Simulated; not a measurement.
Start from this file.

```
CELL_PARAMETERS angstrom
3.34611 0.00000 0.00000
-1.67306 2.89782 0.00000
0.00000 0.00000 22.74547
ATOMIC_POSITIONS crystal
Zn 0.33333 0.66667 0.63543
Zn 0.33333 0.66667 0.86457
Zn 0.66667 0.33333 0.13543
Zn 0.66667 0.33333 0.36457
In 0.00000 0.00000 0.50000
In 0.00000 0.00000 0.00000
Ga 0.00000 0.00000 0.75000
Ga 0.00000 0.00000 0.25000
O 0.33333 0.66667 0.54814
O 0.00000 0.00000 0.66220
O 0.33333 0.66667 0.75000
O 0.00000 0.00000 0.83780
O 0.33333 0.66667 0.95186
O 0.66667 0.33333 0.04814
O 0.00000 0.00000 0.16220
O 0.66667 0.33333 0.25000
O 0.00000 0.00000 0.33780
O 0.66667 0.33333 0.45186
```

### Give a crystallographic description of this input.

It has the composition Zn2InGaO5. Space group: P6_3/mmc (No. 194). Lattice: primitive hexagonal. The cell comprises 2 formula units: 4 Zn, 2 In, 2 Ga, 10 O. Each Zn atom is coordinated by four O in a tetrahedral arrangement at 1.99 to 2.03 Å. Each In atom has six O in a distorted octahedral arrangement at 2.22 Å around it. The Ga atoms are each bonded to five O in a trigonal bipyramidal arrangement at 1.93 to 2.00 Å. O takes three kinds of site: 4f with three In and one Zn in a distorted tetrahedral arrangement (2.22 Å to In, 1.99 Å to Zn); 4e with three Zn and one Ga in a tetrahedral arrangement (2.03 Å to Zn, 2.00 Å to Ga); 2d with three Ga in a trigonal planar arrangement at 1.93 Å. The bonds build a three-dimensional framework.

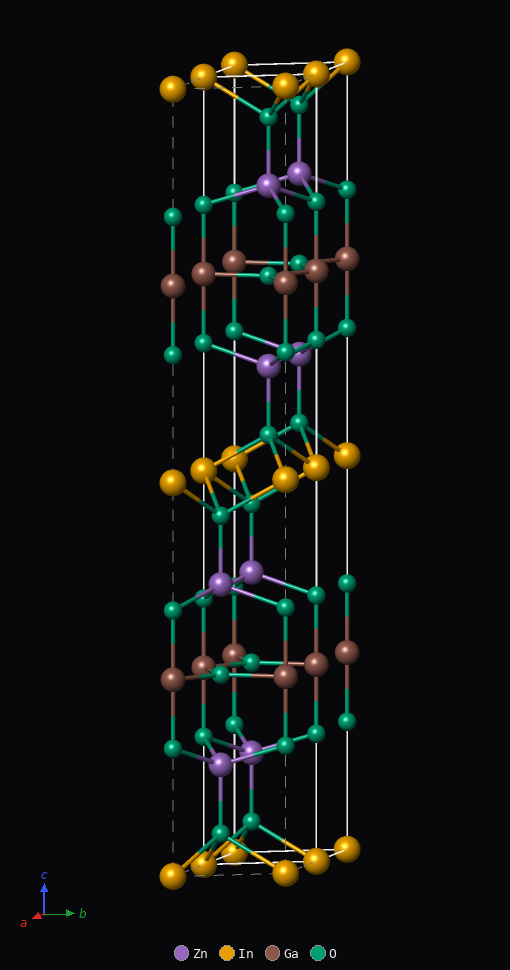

An orthographic ball-and-stick view of the structure, slightly off an axis. The picture spans 2×1×1 cells, one conventional unit cell being drawn with solid lines. Colours: zinc purple, indium orange, gallium brown, oxygen teal.

The structure comes from a structure listed in the Materials Project. Earlier steps of the study may have refined or changed the cell and positions. The program was used for an electronic-structure calculation on it.

Time and hardware: the run behind this (18 atoms in its input) took 3.3 min on one thread of Arm Neoverse V2. Command: `dft run input.yaml --threads 1 --pin off --max-ram 2560MiB --backend cpu --events-out ev --progress --plain --runs-dir out`. The host was shared, so the time is rough. The program was a development build.
